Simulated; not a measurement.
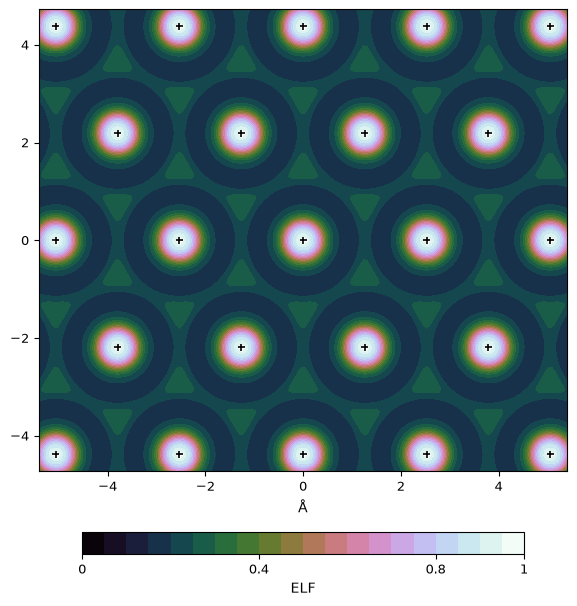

The electron localisation function on a plane through atoms (crosses mark nuclei in the plane).

The calculation used DFT r2SCAN, scalar-relativistic, plane waves, PAW.

Candidates:
A. Ti2O, a = 2.92 Å, b = 2.92 Å, c = 4.71 Å, α = 90.00°, β = 90.00°, γ = 120.00°. Space group P-3m1; not relaxed (largest force 1.1 eV/Å); computed pressure about 9 GPa in this cell; computed without spin polarisation.
B. Cu, a = 3.58 Å, b = 3.58 Å, c = 3.58 Å, α = 90.00°, β = 90.00°, γ = 90.00°. Space group Fm-3m; a cell that goes back to a database of computed crystals (as listed there, or changed since), not necessarily the ambient phase; computed without spin polarisation.
C. HfN, a = 4.89 Å, b = 4.89 Å, c = 4.89 Å, α = 90.00°, β = 90.00°, γ = 90.00°. Space group F-43m; a cell that goes back to a database of computed crystals (as listed there, or changed since), not necessarily the ambient phase; computed without spin polarisation.

Q: Which system is this?

A: Candidate B: Cu on the (111) plane of the conventional cell, which holds Cu. Cu–Cu (2.53 Å): the ELF is about 0.20 at the midpoint (no localised pair shows between them).

Wall time of the runs: r2SCAN cell relaxation, 23 s; r2SCAN single point (2 runs, 2 to 3 atoms), 23 to 87 s each. They ran on one thread of various Arm Neoverse and Intel Xeon processors. The times give a sense of scale, and aren't a controlled comparison. The hosts were shared, and the program was a development build.
